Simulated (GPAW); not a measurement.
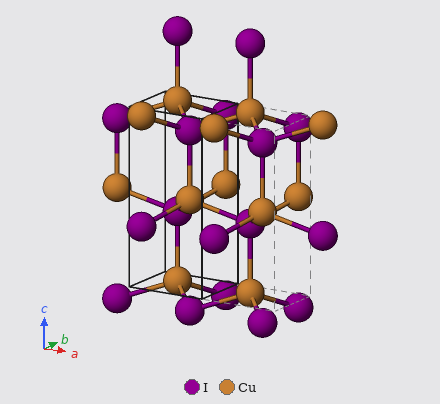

CuI (space group P6_3mc, No. 186). Coordinates: an entry of the Crystallography Open Database, as set up for an electronic-structure calculation.

Bonds are taken as Cu–I below 3.1 Å. Simplification: prune 0- and 1-connected atoms, fold 2-connected ones into links.

> What kind of net remains, and which atoms are its nodes?

A uninodal 4-connected, three-periodic net: I and Cu are 4-connected nodes.

> Which named net is it?

It is the lon net, known from lonsdaleite, wurtzite and tridymite.

> Is the net interpenetrated?

It is a single net, without interpenetration.

> Give the point symbol of each node (shortest cycle at each angle).

I and Cu: 6^6.

> How many nodes does the smallest cycle have?

Six.

The simplified net, drawn on the atoms' positions. Nodes are coloured by element. Short stubs are edges that leave the cut-out.

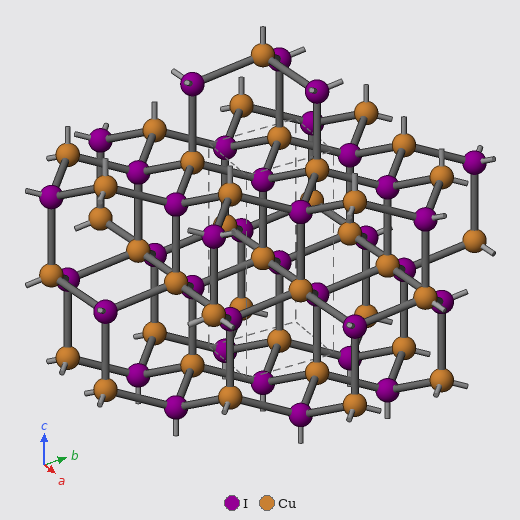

The PBE single point behind this (4 atoms in its input) took 60 s of wall time on one thread of Arm Neoverse V2. The host was shared with other jobs, which can slow a run.
